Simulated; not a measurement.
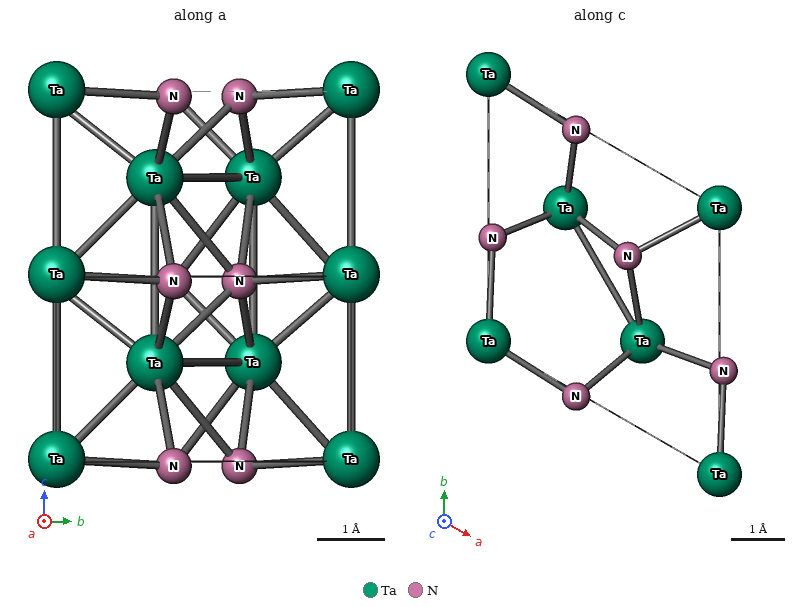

We look at a ball-and-stick model of the crystal along the a axis and along the c axis. A block of 1×1×2 cells is shown, with one conventional unit cell in solid outline.

TaN, space group P3 (No. 143), a = 5.12 Å, b = 5.12 Å, c = 2.78 Å, α = 90.00°, β = 90.00°, γ = 120.00°.

All computed values are from DFT PBEsol, scalar-relativistic, plane waves, PAW. Settings: plane waves to 420 eV, a 9×9×12 mesh of k-points, Gaussian smearing of 0.1 eV, no spin polarisation.

What is the band gap, if any?

No gap: in this calculation bands cross the Fermi level.

Which way would the volume go on relaxing?

The computed pressure is 33.2 GPa (compressed: it would expand). The stress isn't hydrostatic: its largest component is 43.4 GPa in size.

It derives from a structure as deposited in the Crystallography Open Database. The cell was then strained or its atoms displaced on purpose. The program was used for an electronic-structure calculation on it.

At this level of theory the cell isn't at rest (compressed, at 33 GPa and forces up to 6.0 eV/Å), so its distances can differ from those at equilibrium, the more so the softer the solid.

Cost: the PBEsol single point behind this (6 atoms in its input) took 28 s of wall time on one thread (processor not recorded). The program was a development build.
